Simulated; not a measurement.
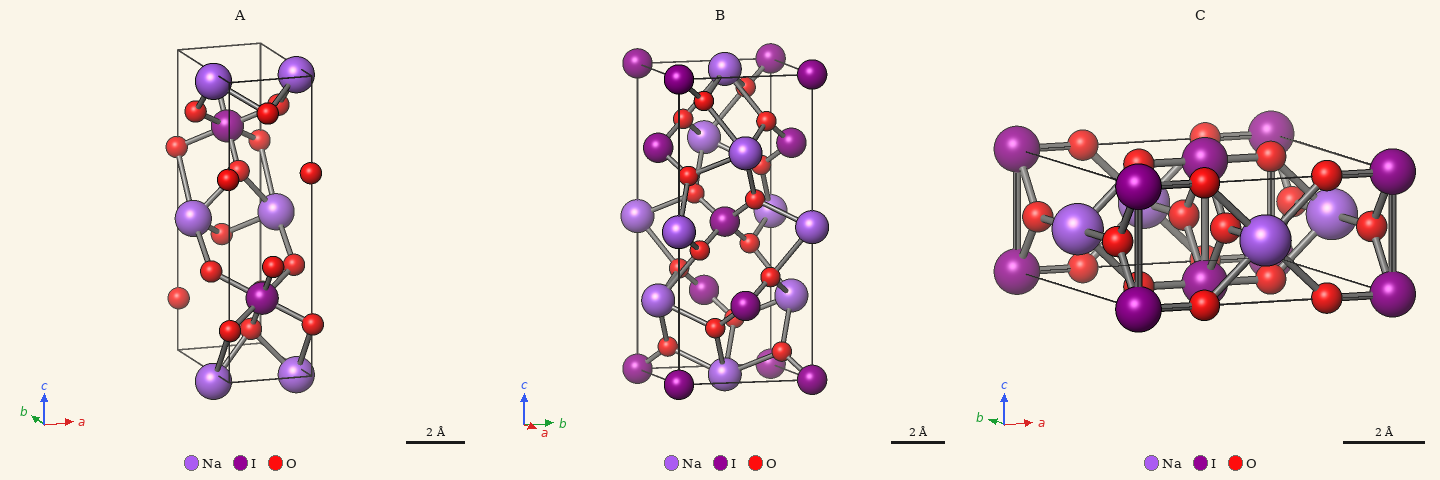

Three structures of NaIO₄, each relaxed to rest (conventional cells in solid outline, small ones repeated, each panel with its own scale). Method: DFT, PBEsol, plane waves, PAW, without spin polarisation.

**What are the structures shown?**

A: 12 atoms a cell on a primitive orthorhombic lattice, Pmc2_1; B: 24 atoms a cell on a body-centred tetragonal lattice, I4_1/a; C: 12 atoms a cell on a base-centred orthorhombic lattice, Cmmm.

**Which of these is lowest in energy, and how far above it do the others lie?**

B, then C (+65 meV/atom) and A (+82 meV/atom), energies at zero smearing.

**Collect the results in a table.**

| panel | structure | E − E(lowest) (meV/atom) | volume (Å³/atom) | gap (eV) |
| --- | --- | --- | --- | --- |
| B | I4_1/a | 0 | 14.0 | 1.89 |
| C | Cmmm | 65 | 13.4 | 0.58 |
| A | Pmc2_1 | 82 | 14.8 | 0.95 |

Some of these may be structure types tried for this composition rather than known phases, and the most stable form need not be among them. Gaps are taken on the k-mesh, the band path or extra points of each run.

Timing: 3 timed runs behind this (PBEsol relaxation; inputs of 12 atoms) needed 28 s to 2.8 min of wall time each, on one NVIDIA H100 GPU, with 2 threads of AMD EPYC 7R13 (Zen 3). The hosts were shared with other jobs. The program was a development build.
